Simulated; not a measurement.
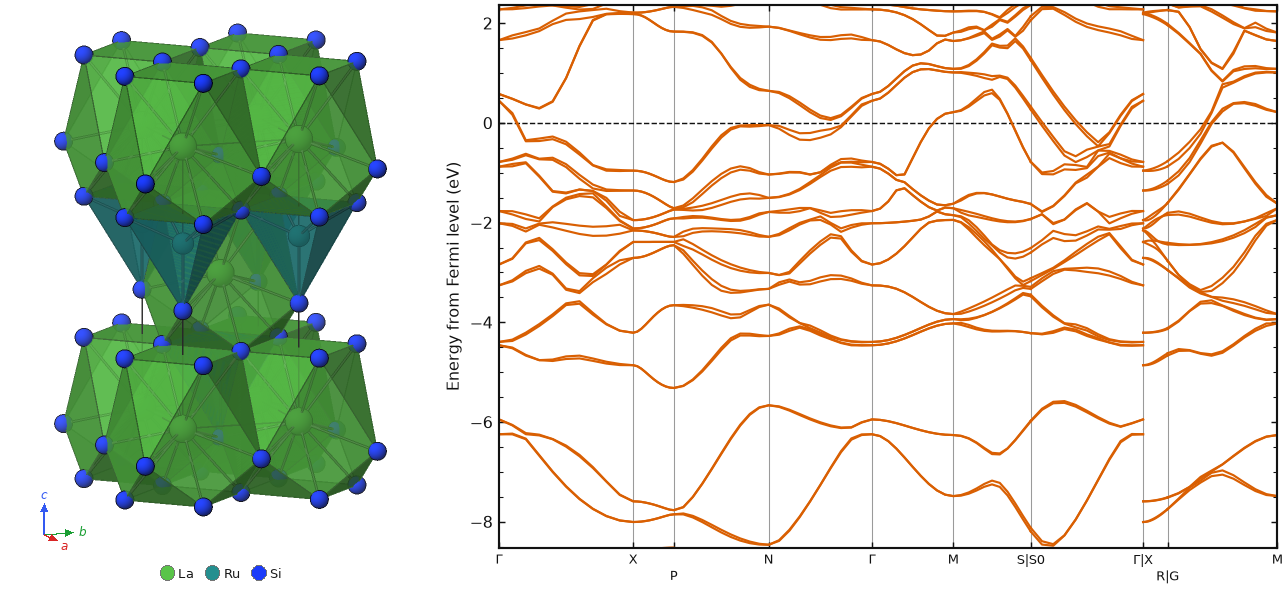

Band structure of LaSi3Ru, space group I4mm, 5 atoms in the cell, LaSi3Ru type, beside the structure. Computed with an electronic-structure code: DFT PBE, spin-orbit coupling, plane waves, PAW, 8×8×8 k mesh, 420 eV cutoff, Gaussian smearing of 0.05 eV. Energies are counted from the Fermi level.

A metal: 6 spinor bands cross the Fermi level along this path (the two partners of a degenerate pair count as two). At X the nearest levels lie 0.96 eV below and 2.18 eV above the Fermi level.

Timing: a run of the PBE single point with spin-orbit coupling behind this took 71 s of wall time on 8 threads of Arm Neoverse V1. Shared host; development build.
